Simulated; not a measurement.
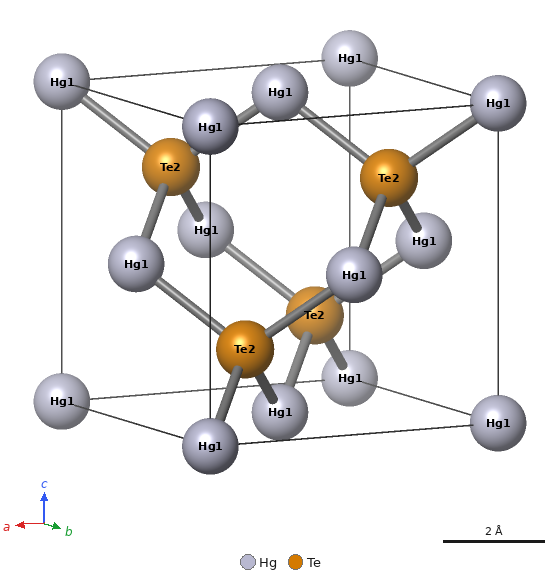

The starting point is a symmetric starting cell of HgTe. A ball-and-stick model of the conventional cell (4 times the calculation's cell), seen from a free direction. Lengths and directions refer to the drawn axes.

All numbers below come from DFT LDA, scalar-relativistic, plane waves, PAW. Settings: plane-wave cutoff 420 eV; k-point mesh 12 × 12 × 12; occupations gaussian; smearing width 0.1 eV; no spin polarisation.

The variant: All lengths are scaled by −3.1 % (volume −8.9 %), the atoms keeping their fractional coordinates. No relaxation follows. The starting cell wasn't computed here and needn't be at equilibrium, so the pressure needn't be due to the change alone.

> Predict the response.

Some distances before and after: Hg–Te 2.792 → 2.706 Å. The space group stays F-43m (No. 216). The pressure is 5.2 GPa (not all of it need come from the change, since the unchanged cell can be under pressure at this level too). All forces vanish by symmetry.

Drawn alike, the variant:

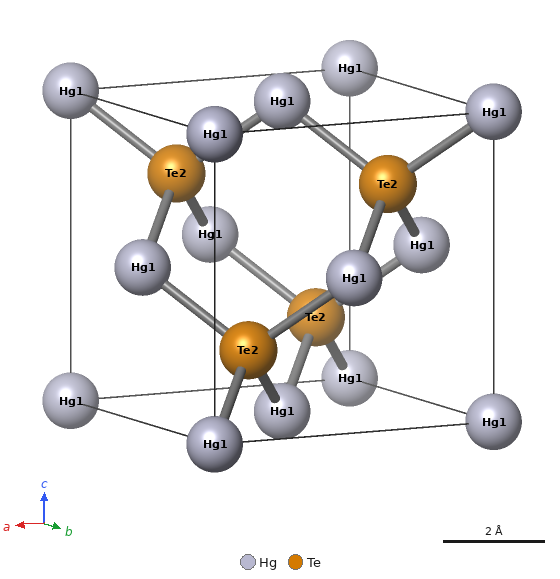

Run time: the LDA single point behind this (2 atoms in its input) needed 10 s of wall time on one thread (processor not recorded). Launch command: `dft run input.yaml --threads 1 --pin off --max-ram 1331MiB --backend cpu --events-out ev --progress --plain --runs-dir out`. The program was a development build.
